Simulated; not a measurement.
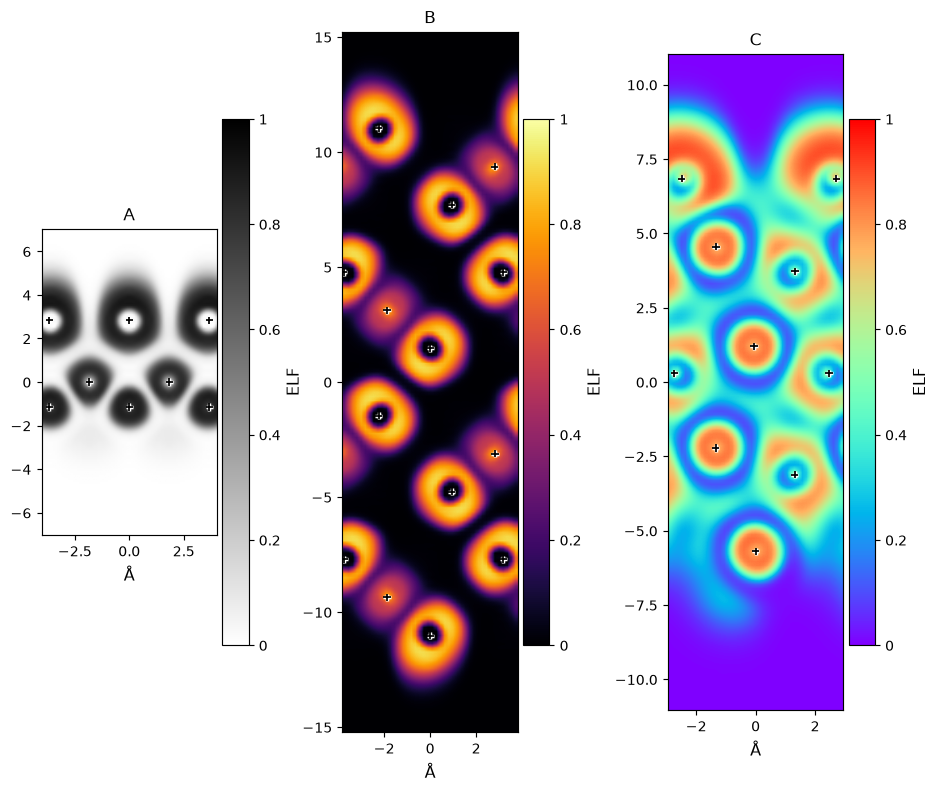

The ELF of 3 systems, each on a plane through atoms (crosses mark nuclei in the plane).

Level of theory: DFT PBE+D3(BJ), scalar-relativistic, plane waves, PAW.

System 1: LuBrO (slab), the (100) plane of the calculation cell, a cut from vacuum to vacuum. Changed on purpose from its base cell (biaxial strain -0.020, atoms relaxed).

```
Lu O Br
1.0
     3.67672    0.00000    0.00000
     0.00000    3.67672    0.00000
     0.00000    0.00000   34.00000
Lu O Br
2 2 2
Direct
  0.00000 0.50000 0.53377
  0.50000 0.00000 0.46623
  0.00000 0.00000 0.50000
  0.50000 0.50000 0.50000
  0.50000 0.00000 0.58317
  0.00000 0.50000 0.41683
```

System 2: HgBr₂ (slab), the (11̄0) plane of the calculation cell, a cut from vacuum to vacuum. 

```
CELL_PARAMETERS angstrom
4.12807 0.00000 0.00000
1.68240 3.76967 0.00000
0.00000 0.00000 37.01746
ATOMIC_POSITIONS crystal
Br 0.43230 0.43230 0.20213
Hg 0.16174 0.16174 0.24710
Br 0.89092 0.89092 0.29196
Br 0.56663 0.56663 0.37108
Hg 0.83851 0.83851 0.41573
Br 0.11003 0.11003 0.46045
Br 0.43404 0.43404 0.53963
Hg 0.16208 0.16208 0.58426
Br 0.89064 0.89064 0.62901
Br 0.56679 0.56679 0.70812
Hg 0.83792 0.83792 0.75290
Br 0.10839 0.10839 0.79792
```

System 3: HfSi (slab), the (100) plane of the calculation cell, a cut from vacuum to vacuum. Built by placing these elements on a known structure type.

Question: Which map belongs to which system?

Answer: Panel A is system 1, LuBrO: the plane holds Lu, O and Br. Lu–O (2.17 Å): the ELF peaks at about 0.85 in the valence shell of O, 0.6 Å from its nucleus, and drops to about 0.15 between the two atoms (no shared electron pair shows on this line). Panel B is system 2, HgBr₂: the plane holds Br and Hg. Hg–Br (2.50 Å): the ELF is about 0.40 at the midpoint and 0.25 at its lowest between the atoms. Panel C is system 3, HfSi: the plane holds Hf and Si. Hf–Si (2.56 Å): the ELF peaks at about 0.75 in the valence shell of Si, 0.9 Å from its nucleus, and is about 0.35 at the midpoint.

Wall times: PBE+D3(BJ) single point (12 atoms), 3 min; PBE+D3(BJ) relaxation (2 runs, 6 to 16 atoms), 24 s to 8.1 min each. They ran on 4 threads of Arm Neoverse V1 or Arm Neoverse V2. Launch command of the longest: `dft run input.yaml --threads 4 --pin off --max-ram 9216MiB --backend cpu --events-out ev --progress --plain --runs-dir out`. The times give a sense of scale, and aren't a controlled comparison. The hosts were shared, and the program was a development build.
